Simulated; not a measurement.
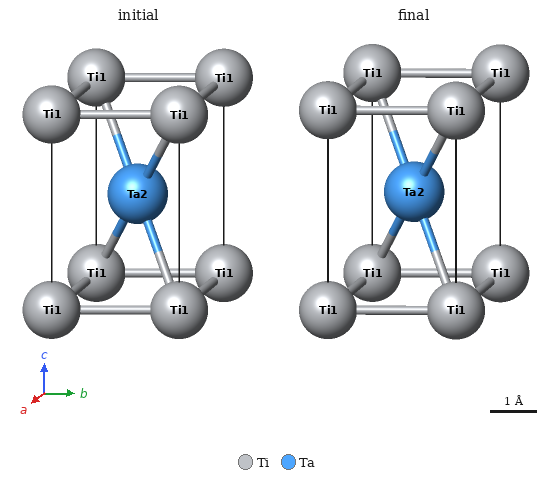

The structure of crystalline TaTi (a generated structure, set up in Cmmm) before (left) and after (right) a relaxation, at one scale.

The picture is a ball-and-stick view of the cell of the calculation, seen slightly off an axis.

Case: W → Ta on all its sites, cell and atoms relaxed.

Method: DFT PBEsol, scalar-relativistic, plane waves, PAW. (plane-wave cutoff 420 eV; k-point mesh 16 × 16 × 10; occupations gaussian; smearing width 0.1 eV; no spin polarisation; cell and atoms relaxed; force threshold 0.01 eV/Å; at most 60 steps)

What changed between the two?

Answer. Over 3 accepted moves (5 points after the start) the energy falls by 22.3 meV per cell of the calculation. All forces vanish by symmetry, so only the cell relaxes. The pressure goes from 5.71 to 0.01 GPa. The line search rejected the trial step at point 1 of the run, counted from 0. The SCF was repeated once at an unchanged geometry on a basis and grid sized afresh for the cell, which shifted the energy by 0.3 meV per cell of the calculation at most. The atoms keep their places relative to the cell (all moves are under 0.005 Å). Cell: a = b 2.792 → 2.804 Å (+0.4 %), c 4.499 → 4.602 Å (+2.3 %), γ 110.2° → 109.7°. Volume +3.5 %. Near-neighbour distances that change, for instance: Ti1–Ta2 2.759 → 2.811 Å, Ti1–Ta2 (another image) 3.210 → 3.248 Å, Ta2–Ta2 3.194 → 3.230 Å, Ti1–Ti1 3.194 → 3.230 Å. The space group stays Cmmm (No. 65). The run took of the order of 29 core-seconds on a shared host.
